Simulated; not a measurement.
Co: single-point calculation

The run: single-point calculation of Co (P6₃/mmc, 2 atoms in the cell). Method and program: DFT LDA, scalar-relativistic, plane waves, PAW, PAW set soft_1, spin-polarised.

The structure derives from an entry of the Crystallography Open Database. Figures and captions count atoms from 1; the log counts them from 0 in places.

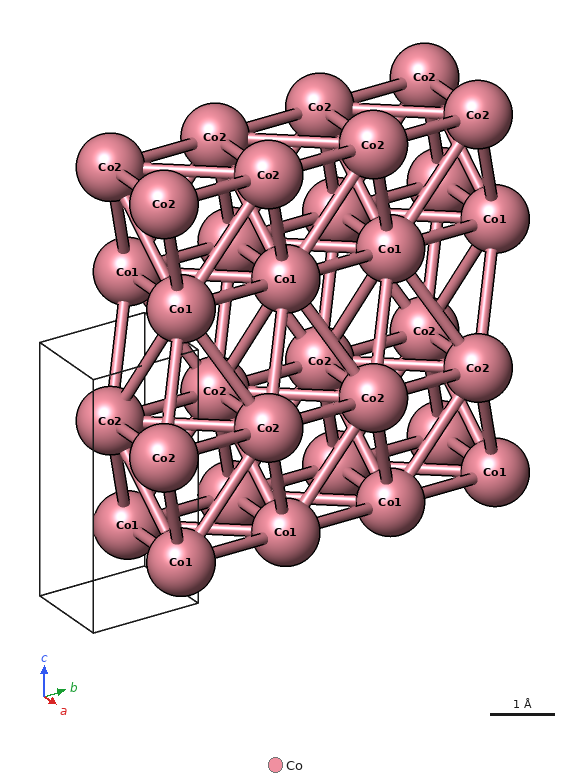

Figure 1. The structure (ball-and-stick view of the cell of the calculation, repeated 2 × 4 × 2, seen slightly off an axis; atoms are numbered from 1 in the order of the input). An atom can appear more than once, as a periodic image. Near neighbours in the periodic cell (some may lie outside the picture): Co has 12 Co at 2.51 to 2.52 Å.

## Key numbers

```csv
quantity,value
outcome,converged
space group (tolerance 0.01 Å),P6₃/mmc (194)
electrons treated,34
free energy,−10125.3347 eV
Fermi energy,17.466 eV
gap on the k-point mesh,none (metallic)
net moment of the cell,3.13 μB
integrated absolute moment,3.36 μB
pressure,−24.57 GPa
largest force (length of the vector),under 0.001 eV/Å
hardware,"4 threads of Arm Neoverse V1, 24 GiB of memory available, shared host"
wall time,1.3 s (CPU time 4.4 s)
peak memory,0.29 GiB
```

## Remarks

The electronic state found may not be the lowest one. The program warns: the PAW datasets were made with another functional. The cell is under a tension of 25 GPa at this level, so it is not at its volume of zero pressure.

## Input
```yaml
crystal:
  lattice:
    - [2.5190008694, 0.0, 0.0]
    - [-1.2595004347, 2.1815187451, 0.0]
    - [0.0, 0.0, 4.091]
  atoms:
    - { symbol: Co, position: [0.3333333333, 0.6666666667, 0.25], spin: 3.0 }
    - { symbol: Co, position: [0.6666666667, 0.3333333333, 0.75], spin: 3.0 }
basis:
  ecutwfc: 520.0
kpoints:
  mp_grid: { grid: [9, 9, 4] }
hamiltonian:
  xc: lda
  pseudopotentials: { kind: paw, paw: { folder: soft_1 } }
scf:
  occupations: { method: gaussian, width: 0.1 }
  lower_state_search: "off"
output:
  forces: true
  stress: true
  eigenvalues: true
  populations: true
magnetization:
  spin_polarized: true
```

Launched with:
```bash
dft run input.yaml --threads 4 --pin off --max-ram 8192MiB --backend cpu --events-out ev --progress --plain --runs-dir out
```

## The program's output
```
Warning: [file] the record states the generating functional pbe (its physics header spells it `PBE`), which answers neither for hamiltonian.xc's functional nor for the lda family's — results may be inconsistent (PPs are generated against a specific XC)
Engine: dft, aarch64-unknown-linux-gnu
Pseudopotentials: kind: paw
Pseudopotential: Co, paw, valence charge 17, recommended cutoff 420 eV (normal), [file]
Functional definition: SPW92
  exchange = slater_x
  correlation = pw_c
Crystal: 2 atoms, lattice volume = 22.481 Å³
Basis set: ecut = 520 eV, 603 PW (Γ)
Bands: 24, of which v1, the nominal top of the filled ones, is band 17 counted from 1 (16 counted from 0)
Symmetry: 24 space group operations
Space group: P63/mmc (ITA 194), of the structure as read, at distance tolerance 2.8e-5 Å
Magnetic group: BNS 194.263 (UNI 1493), of the structure as read, at distance tolerance 2.8e-5 Å
k-points: 36 of 324
Non-local potential: Co, projectors of the file, l = 0: 3, l = 1: 2, l = 2: 3, l = 3: 1
PAW form: soft (Blöchl's): semilocal exchange-correlation on the pseudo side does not see the compensation charge
PAW frozen core: Co, regenerated for the run's functional, and the local potential with it (the file was generated under x = pbe(κ = 0.804, μ = 0.2195149727645171), c = pbe(β = 0.06672455060314922))
PAW one-centre angular grid: Co, 590 points (default); XC on 64 Gauss nodes
Initial density: superposition of atomic densities (chi_scale 0.1, normalization cell)
Starting moments: Σ|m| = 6 μB on 2 of 2 sites
Initial wavefunctions: pseudopotential atomic-orbital guess
Functional: x = slater, c = lda
iter 1 solved again at ethr=6.90e-4 eV; its pass at ethr=3.10e-3 eV (dr2=2.35e-1 eV) is discarded
SCF iter   1: F=—  HF=-10124.828108 eV  |F-HF|=—  |Δ(HF+E_count)|=         —  Δρ=1.23e-1 (↑1.23e-1 ↓9.38e-2)  dr2=2.35e-1  dr2_m=2.40e0  M=3.723 μB ∫|m|=3.910 μB  β_m=0.30  ethr=6.90e-4  ⟨swp⟩=1.0  Hψ=8925  notcnv=0
Mixer restart at iter 1: flushing history
preconditioner: auto → none  [metal: Δε(μ)=0.016 eV  Ē_g=10.700 eV  σ=0.100 eV  W_gap=0.09  n_scr=8 (ndim 8)  ℏωp=33.2 eV  f_vac=0.000  D(μ)=2.32/eV (n_scr^D=34)  sad-step TF]
spin-set hold released at iteration 1 (the charge has settled, or the pull on large starting moments outlasts its swing): the magnetisation degrees of freedom join the quasi-Newton model from the next iteration; the mixer history was flushed
SCF iter   2: F=—  HF=-10125.002836 eV  |F-HF|=—  |Δ(HF+E_count)|=   1.75e-1  Δρ=8.24e-2 (↑7.60e-2 ↓8.24e-2)  dr2=1.74e-2  dr2_m=1.28e0  M=3.672 μB ∫|m|=3.853 μB  β_m=0.65  ethr=6.90e-4  ⟨swp⟩=2.2  Hψ=2794  notcnv=0
SCF iter   3: F=—  HF=-10125.882958 eV  |F-HF|=—  |Δ(HF+E_count)|=   8.80e-1  Δρ=9.24e-2 (↑9.24e-2 ↓4.54e-2)  dr2=2.42e0  dr2_m=1.33e-1  M=3.356 μB ∫|m|=3.605 μB  β_m=0.65  ethr=5.12e-5  ⟨swp⟩=3.4  Hψ=4828  notcnv=0  defer=68
SCF iter   4: F=—  HF=-10125.328240 eV  |F-HF|=—  |Δ(HF+E_count)|=   5.55e-1  Δρ=1.86e-2 (↑9.20e-3 ↓1.86e-2)  dr2=1.34e-2  dr2_m=3.87e-2  M=3.208 μB ∫|m|=3.453 μB  β_m=0.82  ethr=5.12e-5  ⟨swp⟩=3.5  Hψ=4648  notcnv=0  defer=115
SCF iter   5: F=—  HF=-10125.334491 eV  |F-HF|=—  |Δ(HF+E_count)|=   6.25e-3  Δρ=3.97e-3 (↑1.74e-3 ↓3.97e-3)  dr2=1.01e-3  dr2_m=1.45e-3  M=3.137 μB ∫|m|=3.372 μB  β_m=0.91  ethr=3.94e-5  ⟨swp⟩=2.0  Hψ=2571  notcnv=0  defer=115
SCF iter   6: F=—  HF=-10125.334815 eV  |F-HF|=—  |Δ(HF+E_count)|=   3.24e-4  Δρ=1.45e-3 (↑7.45e-4 ↓1.45e-3)  dr2=3.59e-4  dr2_m=6.62e-5  M=3.135 μB ∫|m|=3.358 μB  β_m=0.81  ethr=2.96e-6  ⟨swp⟩=2.1  Hψ=2479  notcnv=0  defer=115
SCF iter   7: F=—  HF=-10125.334703 eV  |F-HF|=—  |Δ(HF+E_count)|=   1.12e-4  Δρ=4.43e-4 (↑4.43e-4 ↓3.11e-4)  dr2=6.22e-5  dr2_m=4.50e-6  M=3.133 μB ∫|m|=3.356 μB  β_m=0.90  ethr=1.06e-6  ⟨swp⟩=1.2  Hψ=1701  notcnv=0  defer=115
SCF iter   8: F=—  HF=-10125.334684 eV  |F-HF|=—  |Δ(HF+E_count)|=   1.93e-5  Δρ=5.89e-5 (↑5.89e-5 ↓2.62e-5)  dr2=8.31e-7  dr2_m=8.71e-8  M=3.133 μB ∫|m|=3.354 μB  β_m=0.90  ethr=1.83e-7  ⟨swp⟩=1.5  Hψ=1851  notcnv=0  defer=115
SCF iter   9: F=-10125.334683 eV  HF=-10125.334683 eV  |F-HF|=2.39e-9  |Δ(HF+E_count)|=   1.09e-7  Δρ=4.97e-6 (↑4.97e-6 ↓3.22e-6)  dr2=3.05e-9  dr2_m=1.87e-9  M=3.133 μB ∫|m|=3.354 μB  ethr=2.94e-10  ⟨swp⟩=6.7  Hψ=7951  notcnv=0
SCF 1 converged in 9 iterations: F = -10125.334683 eV  dr2 = 3.05e-9
  greatest PAW one-centre occupation: 1.002 electrons in one spin orbital (limit 2), on the Co atom at site 1 (counted from 0), in its partial waves of l = 1
SCF converged after 9 iterations
Magnetization: 3.1329 μB (18.5665 up, 15.4335 down)
Absolute magnetization: 3.3567 μB (∫|ρ↑−ρ↓|, with the PAW one-centre terms)
Spin contamination: 0.0376 ħ² per cell (⟨S²⟩ above its minimum at these occupations)
Per-site moments (μB) at R_I (Å): [(1.617692003198139, 1.0353003893232795), (1.6176920031981394, 1.0353003893232795)]
Free energy (F): -10125.334683 eV
Harris-Foulkes:  -10125.334683 eV  (|F-HF|=2.39e-9)
Internal energy: -10125.325495 eV  (E = F + TS)
E sigma→0 (E₀):  -10125.330089 eV
Entropy (-TS):   -0.009188 eV (-4.594 meV/atom)
Fermi energy:    17.466112 eV
--- Per-component energies (eV) ---
  E_band       = -518.488076
  E_kinetic    = 583.088681
  E_local      = -5409.575454  (includes V_loc(G=0)·N_el)
  E_nonlocal   = 875.717592
  E_hartree    = 2388.138051
  E_xc         = -183.033058
  E_vxc        = -236.505267  (∫ρ·V_xc dr)
  E_paw        = -3015.038553  (= ΣΔE_a)
  E_vpaw       = -1107.493342  (= ΣTr[D̂ρ^β])
  E_aug_tail   = -0.000159  (compensation charges beyond the density's cutoff)
  E_ewald      = -5365.459098
  E_core_change = 0.836503  (= ΣΔE_core)
  E_smearing   = -0.009188  (= −TS)
  E_closure    = 0.000000  (closes the sum)
  Σ components = -10125.334683   (vs F -10125.334683, Δ=0.00e0)
--- Forces (eV/Å), atoms counted from 1 ---
  atom   1  Co     0.00000000     0.00000000     0.00000000
  atom   2  Co     0.00000000    -0.00000000     0.00000000
  max |Σ_I F_I| component: 9.25e-18 eV/Å
--- Stress (GPa, compression-positive) ---
      -24.548035      -0.000000       0.000000
       -0.000000     -24.548035       0.000000
        0.000000       0.000000     -24.605701
  P = ⅓ Tr σ = -24.5673 GPa (-245.673 kbar)
--- Band table (eV; the first three rows and the last of 72) ---
  k-point 0 ↑: bands = ["-77.6517", "-77.6017", "-41.4502", "-41.1850", "-41.1850", "-41.1547", "-41.1423", "-41.1423", "8.6257", "12.4770", "14.9689", "15.0279", "15.0279", "15.3255", "15.3255", "15.6785", "15.6785", "16.7356", "16.7356", "17.2530", "23.4303", "38.9949", "41.1790", "41.1790"]
  k-point 1 ↑: bands = ["-77.6444", "-77.6090", "-41.4074", "-41.1985", "-41.1788", "-41.1788", "-41.1486", "-41.1486", "9.2267", "12.2274", "14.8272", "14.9318", "14.9318", "15.1836", "15.1836", "15.6083", "15.9793", "15.9793", "16.6872", "16.6872", "26.4091", "37.7693", "39.2624", "40.9414"]
  k-point 2 ↑: bands = ["-77.6268", "-77.6268", "-41.3034", "-41.3034", "-41.1637", "-41.1637", "-41.1637", "-41.1637", "10.8164", "10.8164", "14.6617", "14.6617", "14.9658", "14.9658", "14.9658", "14.9658", "16.4322", "16.4322", "16.4322", "16.4322", "31.8665", "31.8665", "39.6687", "39.6687"]
  k-point 35 ↓: bands = ["-75.6842", "-75.6842", "-39.5483", "-39.5483", "-39.4877", "-39.4877", "-39.3494", "-39.3494", "15.0119", "15.0119", "15.0374", "15.0374", "15.8045", "15.8045", "17.2588", "17.2588", "18.4782", "18.4782", "23.6570", "23.6570", "25.3341", "25.3341", "27.2279", "27.2279"]
--- Löwdin populations: 2 sites ---
  site symbol       q [e]    m [muB]
     0     Co     16.7863     1.6154
     1     Co     16.7863     1.6154
  spilling = 0.012571 (of n_electrons = 34.000000)
```

## File populations.tsv
```
# site	symbol	l	j	q_up	q_dn
# orbitals = lowdin
# n_electrons = 34.000000
# spilling = 0.012571
0	Co	0_3S	-	0.999122	0.999211
0	Co	0_4S	-	0.460937	0.492745
0	Co	1_3P	-	2.998558	2.998442
0	Co	2_3D	-	4.742211	3.095059
1	Co	0_3S	-	0.999122	0.999211
1	Co	0_4S	-	0.460937	0.492745
1	Co	1_3P	-	2.998558	2.998442
1	Co	2_3D	-	4.742211	3.095059
```

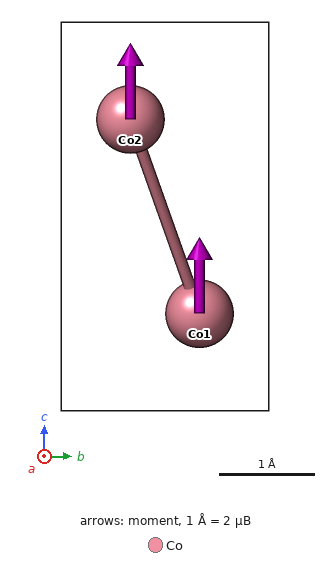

Figure 2. Magnetic moments of the sites as pink arrows (ball-and-stick view of the cell of the calculation, along the a axis; atoms are numbered from 1 in the order of the input); small moments hardly show. The run is collinear, so the axis drawn is arbitrary. Site moments: Co1, Co2 (1.62 μB). They are counted near the atoms and needn't add up to the moment of the cell.

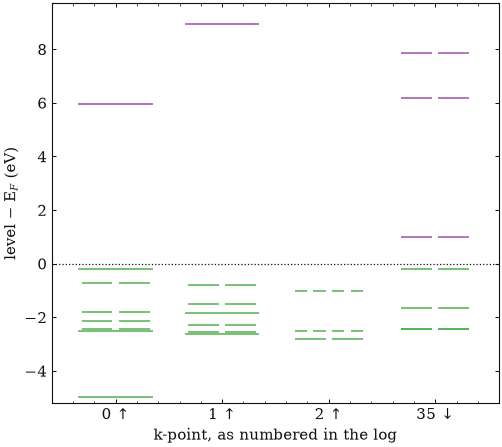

Figure 3. Kohn–Sham levels near the Fermi level (dotted) at the few k-points that the log prints; levels within 0.02 eV of each other stand side by side. The system is metallic on the full mesh.
